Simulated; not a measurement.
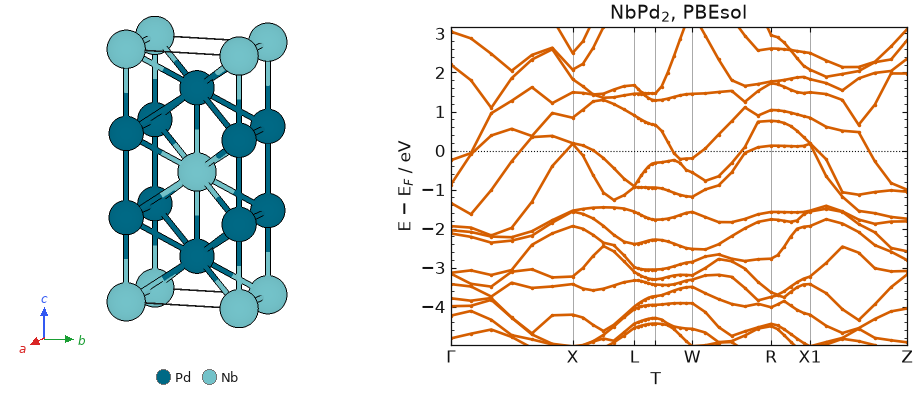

Describe the figure.

Band structure of NbPd2, space group Immm, 3 atoms in the primitive cell (a = 4.87 Å, b = 4.87 Å, c = 4.87 Å, α = 146.15°, β = 132.21°, γ = 59.84°), beside the structure. PBEsol, all-electron LAPW, no spin polarisation, no spin-orbit coupling, 8×8×8 k mesh, Fermi-Dirac smearing of 0.05 eV. Energies are counted from the Fermi level. The path runs straight from each named point to the next. The path has few k points, so lines between them are rough.

A metal: bands cross the Fermi level along this path. At W the nearest levels lie 0.20 eV below and 1.45 eV above the Fermi level.

The k mesh is thin for a metal, so its Fermi level is uncertain. The cell is at −6 GPa in this functional. The cell comes from a database of computed structures, and whether it is the stable form of this composition wasn't checked. Bands are joined in order of energy, so crossings between the computed points show as kinks or gaps. In reduced coordinates of the cell that was run, X is (−0.278, 0.278, 0.278), L is (−0.474, 0.474, 0.083), T is (−0.5, 0.5, 0), W is (−0.75, 0.25, 0.25), R is (−0.5, 0, 0.5), X1 is (−0.722, −0.278, 0.722) and Z is (−0.5, −0.5, 0.5).

Cost: the PBEsol band structure behind this (3 atoms in its input) took 27 s on 2 threads of Arm Neoverse V2, with a peak memory of 0.61 GiB. Launch command: `dft run input.yaml --threads 2 --pin off --max-ram 8192MiB --backend cpu --events-out ev --progress --plain --runs-dir out`. The host was shared, so the time is rough. The program was a development build.
